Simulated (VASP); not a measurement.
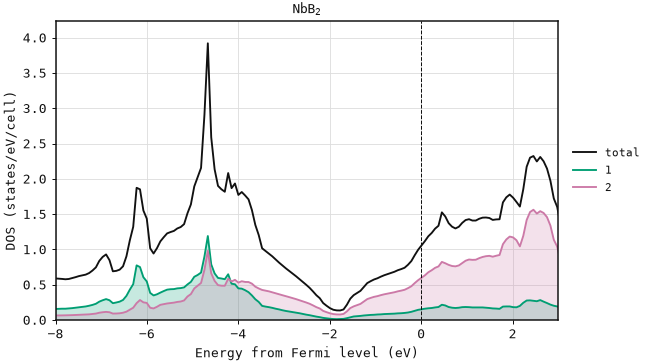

Density of states. Energies are counted from the Fermi level. The partial curves are projected inside the PAW spheres; the rest of the total lies in parts that aren't drawn and between the spheres.

System: AlB2-type NbB$_{2}$, space group P6/mmm (No. 191), 3 atoms in the cell; a = 3.109 Å, c = 3.327 Å (hexagonal axes).

Level of theory: PBE, VASP PAW PBE potentials, release 64 (Nb_sv, B), no spin polarisation, no spin-orbit coupling, 14×14×12 k mesh in the self-consistent step, 520 eV cutoff, Gaussian smearing of 0.05 eV; code VASP.

**The numbered curves are projections. Which is which? The candidates: B p, Nb d.**

1 is B p; 2 is Nb d.

**What is the density of states at the Fermi level?**

It is a metal. The density of states at the Fermi level is about 1 per eV and cell (mean within 0.25 eV), or 0.35 per atom.

The density of states was taken on a 21×21×18 mesh with the tetrahedron method. The cell was derived from a database entry in an earlier step, so it needn't be the measured one.

The VASP run behind this (3 atoms in its input) took 3.4 min (wall time) on one MPI rank of Intel Xeon Platinum 8259CL (Skylake/Cascade Lake). Launch command: `mpirun -np 1 vasp_std > vasp.out`. The host was shared with other jobs.
